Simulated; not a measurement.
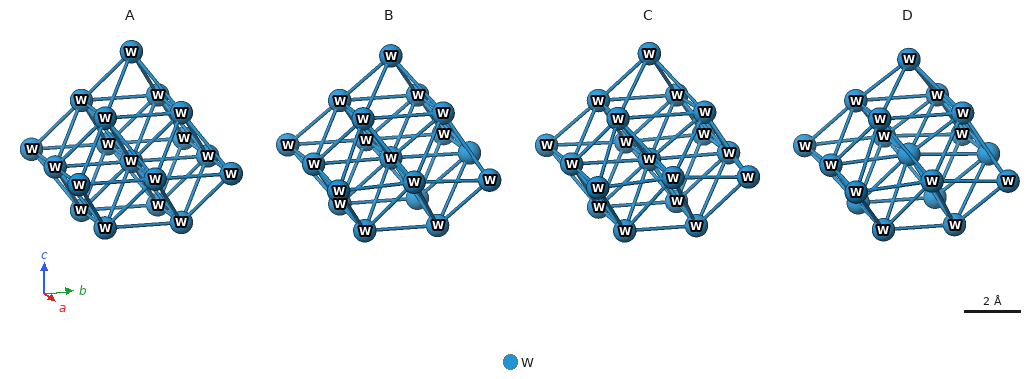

4 geometries from one relaxation of a defect cell of composition W (started half-way along a vacancy jump, in the symmetry of that start), in shuffled order. The picture is a ball-and-stick view of the atoms within 4.2 Å of the atom that moves most (axes of the conventional cell (2 times the calculation's cell)), seen slightly off an axis. Lengths and directions refer to the drawn axes.

The calculation used DFT PBE, scalar-relativistic, plane waves, PAW. Settings: plane-wave cutoff 420 eV; k-point mesh 4 × 4 × 4; occupations gaussian; smearing width 0.1 eV; no spin polarisation; atoms relaxed in a fixed cell; force threshold 0.02 eV/Å; at most 60 steps.

> Order the frames from highest to lowest energy.

A, C, B, D. They are steps 0, 1, 2, 6, at +1.913 eV per cell of the calculation, +1.107 eV per cell of the calculation, +0.187 eV per cell of the calculation relative to the last. Over 4 accepted moves (6 points after the start) the energy falls by 1.913 eV per cell of the calculation. Largest force component: 1.1 eV/Å at the start, 0.02 eV/Å at the end. The line search rejected the trial steps at points 3, 5 of the run, counted from 0. The largest moves, 0.28 Å, are those of W atoms. The cell doesn't change. Some distances before and after: W–W 2.855 → 3.164 Å, W–W 2.855 → 3.106 Å, W–W 2.855 → 3.051 Å, W–W 2.855 → 2.662 Å. Cost: 2.6 min on 4 threads of Intel(R) Xeon(R) Processor @ 2.30GHz (shared host), peak memory 2 GiB.
